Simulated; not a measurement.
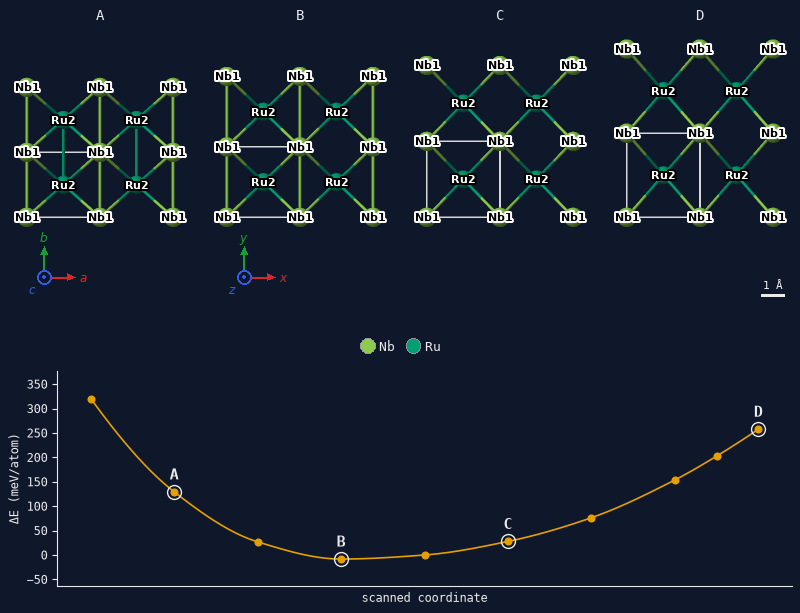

A scan of crystalline NbRu (Pm-3m) along one coordinate. x, y and z are the Cartesian axes of the input. The picture is a ball-and-stick view of the cell of the calculation, repeated 2 × 2 × 2 with one cell outlined, seen along the c axis.

These are results of an electronic-structure code, DFT r2SCAN, scalar-relativistic, plane waves, PAW, not measurements. (plane-wave cutoff 500 eV; k-point mesh 16 × 16 × 16; occupations gaussian; smearing width 0.15 eV; no spin polarisation). Energies (free energies at the smearing named) are counted from the cell as listed in its source, which wasn't relaxed.

> What is being scanned?

The cell is strained along y alone, with the atoms kept at their fractional coordinates. In the frames the strain is −0.1125 (A), −0.0375 (B), 0.0375 (C), 0.15 (D). Of the computed points the lowest is at the strain −0.0375, −8 meV/atom. The unrelaxed reference is under a pressure of −5.5 GPa, which tilts the curve. The distortion takes the space group from Pm-3m to P4/mmm. At the strain −0.15 the cell of the drawing goes b 3.184 → 2.706 Å.

Time and hardware: 10 of the runs behind this (r2SCAN single point; inputs of 2 atoms) took 14 to 43 s of wall time each (median 32 s), on one thread of Arm Neoverse V1. Launch command: `dft run input.yaml --threads 1 --pin off --max-ram 2560MiB --backend cpu --events-out ev --progress --plain --runs-dir out`. The hosts were shared, and the program was a development build.
